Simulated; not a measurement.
System: Ti, space group P6_3/mmc (No. 194).

Starting cell:
```yaml
crystal:
  lattice:
    - [2.90220, 0.00000, 0.00000]
    - [-1.45110, 2.51338, 0.00000]
    - [0.00000, 0.00000, 4.60204]
  atoms:
    - { symbol: Ti, position: [0.33333, 0.66667, 0.25000] }
    - { symbol: Ti, position: [0.66667, 0.33333, 0.75000] }
```

One of the inputs:
```
crystal:
  lattice:
    - [2.9021963705, 0.0, 0.0]
    - [-1.4510981852, 2.5133757836, 0.0]
    - [0.0, 0.0, 4.6020447439]
  atoms:
    - { symbol: Ti, position: [0.3333333333, 0.6666666667, 0.25] }
    - { symbol: Ti, position: [0.6666666667, 0.3333333333, 0.75] }
basis:
  ecutwfc: 420
kpoints:
  mp_grid: { grid: [18, 18, 10] }
hamiltonian:
  xc: pbesol
scf:
  occupations: { method: fermi_dirac, width: 0.15 }
output:
  eigenvalues: true
phonons:
  method: dfpt
  eigenvectors: true
```

Run as:
```bash
dft run input.yaml --threads 1 --pin off --max-ram 3072MiB --backend cpu --events-out ev --progress --plain --runs-dir out
```

Calculation: mode Grüneisen parameters, minus d ln(frequency) over d ln(volume), from cells at 0.98 and 1.02 times the rest volume with shape and atoms relaxed, modes matched by rank; plane waves with PAW datasets, Γ-centred k mesh. Level: PBEsol, no spin polarisation.

wave cutoff 420 eV; k mesh 18×18×10; occupations Fermi–Dirac; smearing width 0.15 eV; phonon method linear response; q mesh 1×1×1.

What does the calculation give for the mode Grüneisen parameters against frequency?

They run from −0.57 to 2.84; 2 of the 3 modes have negative values and soften under compression.

| at | frequency (cm⁻¹) | γ |
| --- | --- | --- |
| (0 0 0) | 109.5 | −0.57 |
| (0 0 0) | 109.5 | −0.57 |
| (0 0 0) | 207.6 | 2.84 |

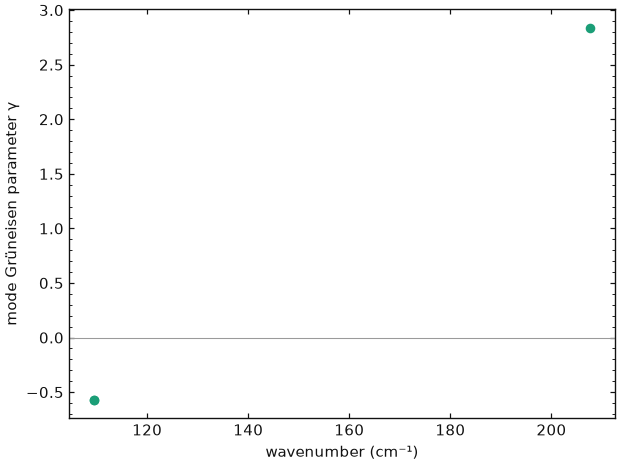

Note: bands taken in; metal sensitive to the k mesh.

Wall times: PBEsol fixed-volume relaxation (2 runs, 2 atoms), 11 s each; PBEsol cell relaxation (2 atoms), 22 s; PBEsol phonon run (3 runs), 41 to 42 s each. They ran on one thread of Intel Xeon 6975P-C (Granite Rapids). This isn't a like-for-like benchmark. The hosts were shared with other jobs. The program was a development build.
